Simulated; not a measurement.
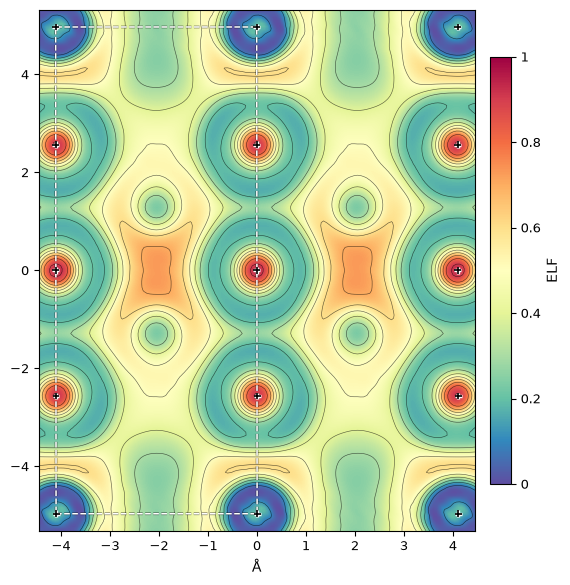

The electron localisation function on a plane through atoms (crosses mark nuclei in the plane).

These are results of an electronic-structure code, DFT PBE, scalar-relativistic, plane waves, PAW, not measurements.

Candidates:
A. Mo2N, a = 4.25 Å, b = 4.25 Å, c = 8.03 Å, α = 90.00°, β = 90.00°, γ = 90.00°. Space group I4₁/amd; computed without spin polarisation.
B. AlCu, a = 12.09 Å, b = 4.10 Å, c = 6.92 Å, α = 90.07°, β = 124.71°, γ = 90.00°. Space group P-1; a structure from a database of computed crystals, not necessarily the ambient phase; computed without spin polarisation.
C. SnO2, a = 4.83 Å, b = 4.83 Å, c = 3.24 Å, α = 90.00°, β = 90.00°, γ = 90.00°. Space group P4₂/mnm; a structure from a database of computed crystals, not necessarily the ambient phase.

Question: Which candidate gave the map?

Answer: Candidate B: AlCu on the (101̄) plane of the standardised cell, which holds Al and Cu. Al–Cu (2.41 Å): the ELF peaks at about 0.60 between the atoms. Cu–Cu (2.57 Å): the ELF is about 0.25 at the midpoint (no shared electron pair shows on this line).

Wall time of the runs: PBE single point (6 atoms), 19 s on 2 threads; PBE cell relaxation (2 runs, 6 to 10 atoms), 42 s to 2.1 min each on 1 to 2 threads. They ran on various AMD EPYC, Arm Neoverse and Intel Xeon processors. Each time covers all that its run computed. The hosts were shared with other jobs. The program was a development build.
